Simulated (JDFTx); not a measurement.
**ZrB₂: band-structure run**

System: ZrB₂ (P6/mmm, 3 atoms in the cell).
Method: Kohn-Sham DFT of a periodic cell, PBE, spin-orbit coupling, PseudoDojo-FR-PBE-0.4-standard, no spin polarisation (JDFTx 1.7.0 (patched build)).

The structure derives from an entry of the Crystallography Open Database.

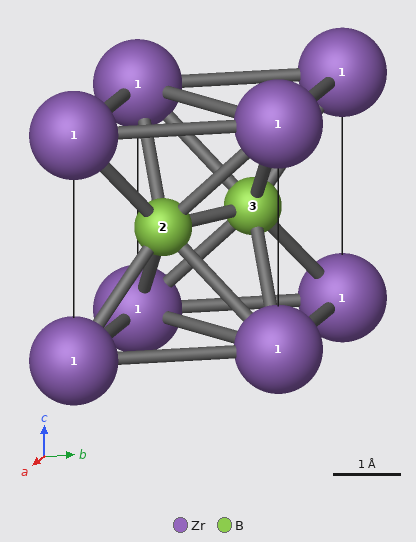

Figure 1. The input geometry (ball-and-stick view of the cell of the calculation, seen slightly off an axis; atoms are numbered from 1 in the order of the input). An atom can appear more than once, as a periodic image. Near neighbours in the periodic cell (some may lie outside the picture): Zr has 12 B at 2.54 Å and 6 Zr at 3.17 Å; B has 3 B at 1.83 Å and 6 Zr at 2.54 Å.

### Summary

- outcome: converged
- space group (tolerance 0.01 Å): P6/mmm (191)
- electrons treated: 18
- gap on the band path: 0.00 eV
- hardware: 1 thread of Intel Xeon (Granite Rapids), 32 GiB of memory available, shared host
- wall time: 40 s
- peak memory: 0.21 GiB

### Input
```
lattice \
    5.9904318151    -2.9952159075     0.0000000000 \
    0.0000000000     5.1878661315     0.0000000000 \
    0.0000000000     0.0000000000     6.6764023983
coords-type Lattice
ion Zr     0.0000000000     0.0000000000     0.0000000000 1
ion B      0.6666666667     0.3333333333     0.5000000000 1
ion B      0.3333333333     0.6666666667     0.5000000000 1

ion-species pseudo/Zr.upf
ion-species pseudo/B.upf
elec-cutoff 38 304
elec-ex-corr gga-PBE
elec-smearing Fermi 0.0018374661
elec-n-bands 30
spintype spin-orbit
electronic-minimize nIterations 30 energyDiffThreshold 1e-06
davidson-band-ratio 1.3
forces-output-coords Cartesian
include path.kpoints
symmetries none
fix-electron-density run.$VAR

dump-name bands.$VAR
dump End Ecomponents EigStats BandEigs Kpoints Forces
```

### File path.kpoints
```
kpoint +0.0000000000 +0.0000000000 +0.0000000000 0.020000000000
kpoint +0.1000000000 +0.0000000000 +0.0000000000 0.020000000000
kpoint +0.2000000000 +0.0000000000 +0.0000000000 0.020000000000
kpoint +0.3000000000 +0.0000000000 +0.0000000000 0.020000000000
kpoint +0.4000000000 +0.0000000000 +0.0000000000 0.020000000000
kpoint +0.5000000000 +0.0000000000 +0.0000000000 0.020000000000
kpoint +0.4444444444 +0.1111111111 +0.0000000000 0.020000000000
kpoint +0.3888888889 +0.2222222222 +0.0000000000 0.020000000000
kpoint +0.3333333333 +0.3333333333 +0.0000000000 0.020000000000
kpoint +0.2857142857 +0.2857142857 +0.0000000000 0.020000000000
kpoint +0.2380952381 +0.2380952381 +0.0000000000 0.020000000000
kpoint +0.1904761905 +0.1904761905 +0.0000000000 0.020000000000
kpoint +0.1428571429 +0.1428571429 +0.0000000000 0.020000000000
kpoint +0.0952380952 +0.0952380952 +0.0000000000 0.020000000000
kpoint +0.0476190476 +0.0476190476 +0.0000000000 0.020000000000
kpoint +0.0000000000 +0.0000000000 +0.0000000000 0.020000000000
kpoint +0.0000000000 +0.0000000000 +0.1250000000 0.020000000000
kpoint +0.0000000000 +0.0000000000 +0.2500000000 0.020000000000
kpoint +0.0000000000 +0.0000000000 +0.3750000000 0.020000000000
kpoint +0.0000000000 +0.0000000000 +0.5000000000 0.020000000000
kpoint +0.0833333333 +0.0000000000 +0.5000000000 0.020000000000
kpoint +0.1666666667 +0.0000000000 +0.5000000000 0.020000000000
kpoint +0.2500000000 +0.0000000000 +0.5000000000 0.020000000000
kpoint +0.3333333333 +0.0000000000 +0.5000000000 0.020000000000
kpoint +0.4166666667 +0.0000000000 +0.5000000000 0.020000000000
kpoint +0.5000000000 +0.0000000000 +0.5000000000 0.020000000000
kpoint +0.4444444444 +0.1111111111 +0.5000000000 0.020000000000
kpoint +0.3888888889 +0.2222222222 +0.5000000000 0.020000000000
kpoint +0.3333333333 +0.3333333333 +0.5000000000 0.020000000000
kpoint +0.2916666667 +0.2916666667 +0.5000000000 0.020000000000
kpoint +0.2500000000 +0.2500000000 +0.5000000000 0.020000000000
kpoint +0.2083333333 +0.2083333333 +0.5000000000 0.020000000000
kpoint +0.1666666667 +0.1666666667 +0.5000000000 0.020000000000
kpoint +0.1250000000 +0.1250000000 +0.5000000000 0.020000000000
kpoint +0.0833333333 +0.0833333333 +0.5000000000 0.020000000000
kpoint +0.0416666667 +0.0416666667 +0.5000000000 0.020000000000
kpoint +0.0000000000 +0.0000000000 +0.5000000000 0.020000000000
kpoint +0.5000000000 +0.0000000000 +0.5000000000 0.020000000000
kpoint +0.5000000000 +0.0000000000 +0.4000000000 0.020000000000
kpoint +0.5000000000 +0.0000000000 +0.3000000000 0.020000000000
kpoint +0.5000000000 +0.0000000000 +0.2000000000 0.020000000000
kpoint +0.5000000000 +0.0000000000 +0.1000000000 0.020000000000
kpoint +0.5000000000 +0.0000000000 +0.0000000000 0.020000000000
kpoint +0.3333333333 +0.3333333333 +0.0000000000 0.020000000000
kpoint +0.3333333333 +0.3333333333 +0.0833333333 0.020000000000
kpoint +0.3333333333 +0.3333333333 +0.1666666667 0.020000000000
kpoint +0.3333333333 +0.3333333333 +0.2500000000 0.020000000000
kpoint +0.3333333333 +0.3333333333 +0.3333333333 0.020000000000
kpoint +0.3333333333 +0.3333333333 +0.4166666667 0.020000000000
kpoint +0.3333333333 +0.3333333333 +0.5000000000 0.020000000000
```

Launched with:
```bash
jdftx -c 1 -i bands.in -o bands.out
```

### The program's output
```
*************** JDFTx 1.7.0 (patched build) ***************

Input parsed successfully to the following command list (including defaults):
[... the input with its defaults ...]

---------- Initializing the Grid ----------
R =
[      5.99043     -2.99522            0  ]
[            0      5.18787            0  ]
[            0            0       6.6764  ]
unit cell volume = 207.486
G =
[    1.04887   0.605565         -0  ]
[          0    1.21113          0  ]
[          0         -0   0.941103  ]
Minimum fftbox size, Smin = [  48  48  56  ]
Chosen fftbox size, S = [  48  48  56  ]

---------- Initializing tighter grid for wavefunction operations ----------
R =
[      5.99043     -2.99522            0  ]
[            0      5.18787            0  ]
[            0            0       6.6764  ]
unit cell volume = 207.486
G =
[    1.04887   0.605565         -0  ]
[          0    1.21113          0  ]
[          0         -0   0.941103  ]
Minimum fftbox size, Smin = [  36  36  40  ]
Chosen fftbox size, S = [  36  36  40  ]

---------- Exchange Correlation functional ----------
Initalized PBE GGA exchange.
Initalized PBE GGA correlation.

---------- Setting up pseudopotentials ----------
Width of ionic core gaussian charges (only for fluid interactions / plotting) set to 0

Reading pseudopotential file 'pseudo/Zr.upf':
  'Zr' pseudopotential, 'PBE' functional
  Generated using ONCVPSP code by D. R. Hamann
  12 valence electrons, 6 orbitals, 10 projectors, 1001 radial grid points, with lMax = 2
    4S    l: 0   occupation:  2.0   eigenvalue: -2.002121
    4P    l: 1   occupation:  4.0   eigenvalue: -1.171746
    4P    l: 1   occupation:  2.0   eigenvalue: -1.236923
    4D    l: 2   occupation:  1.2   eigenvalue: -0.130396
    4D    l: 2   occupation:  0.8   eigenvalue: -0.135134
    5S    l: 0   occupation:  2.0   eigenvalue: -0.163131
  Core radius for overlap checks: 1.48 bohrs.

Reading pseudopotential file 'pseudo/B.upf':
  'B' pseudopotential, 'PBE' functional
  Generated using ONCVPSP code by D. R. Hamann
  3 valence electrons, 3 orbitals, 6 projectors, 1001 radial grid points, with lMax = 1
    2S    l: 0   occupation:  2.0   eigenvalue: -0.347022
    2P    l: 1   occupation:  0.7   eigenvalue: -0.132506
    2P    l: 1   occupation:  0.3   eigenvalue: -0.132625
  Core radius for overlap checks: 1.18 bohrs.

Initialized 2 species with 3 total atoms.

Folded 50 k-points by 1x1x1 to 50 k-points.

---------- Setting up k-points, bands, fillings ----------
No reducable k-points.
Computing the number of bands and number of electrons
Calculating initial fillings.
nElectrons:  18.000000   nBands: 30   nStates: 50

----- Setting up reduced wavefunction bases (one per k-point) -----
average nbasis = 2322.120 , ideal nbasis = 2321.447

---------- Setting up ewald sum ----------
Optimum gaussian width for ewald sums = 1.966616 bohr.
Real space sum over 1089 unit cells with max indices [  5  5  4  ]
Reciprocal space sum over 2535 terms with max indices [  6  6  7  ]

---------- Allocating electronic variables ----------
Reading n from file 'run.n' ... done
Initializing wave functions:  linear combination of atomic orbitals

----------- Band structure minimization -------------
Minimization will be done independently for each quantum number.

---- Minimization of quantum number:     0  [ +0.0000000 +0.0000000 +0.0000000 ]  0.020000000 ----
BandDavidson: Iter:   0  Eband: +0.173699703531310
BandDavidson: Iter:   1  Eband: +0.166157721709095  dEband: -7.541982e-03
BandDavidson: Iter:   2  Eband: +0.165572879443770  dEband: -5.848423e-04
BandDavidson: Iter:   3  Eband: +0.165518294840431  dEband: -5.458460e-05
[... 757 lines of inner loops ...]
BandDavidson: Iter:  15  Eband: +0.172194811775537  dEband: -1.120904e-06
BandDavidson: Iter:  16  Eband: +0.172194116300777  dEband: -6.954748e-07
BandDavidson: Converged (dEband<1.000000e-06)
	FillingsUpdate:  mu: +0.594796789  nElectrons: 18.000000
WARNING: these k-points are no uniform mesh, so that mu and the fillings of partly filled bands are only those of these points: take mu from the calculation that made the density or potential.

Dumping 'bands.eigStats' ...
	eMin: -1.203465 at state 0 ( [ +0.000000 +0.000000 +0.000000 ] spin 0 )
	HOMO: +0.592751 at state 20 ( [ +0.083333 +0.000000 +0.500000 ] spin 0 )
	mu  : +0.594797
	LUMO: +0.594836 at state 6 ( [ +0.444444 +0.111111 +0.000000 ] spin 0 )
	eMax: +1.006634 at state 8 ( [ +0.333333 +0.333333 +0.000000 ] spin 0 )
	HOMO-LUMO gap: +0.002085
	Optical gap  : +0.026304 at state 20 ( [ +0.083333 +0.000000 +0.500000 ] spin 0 )
Done!
```
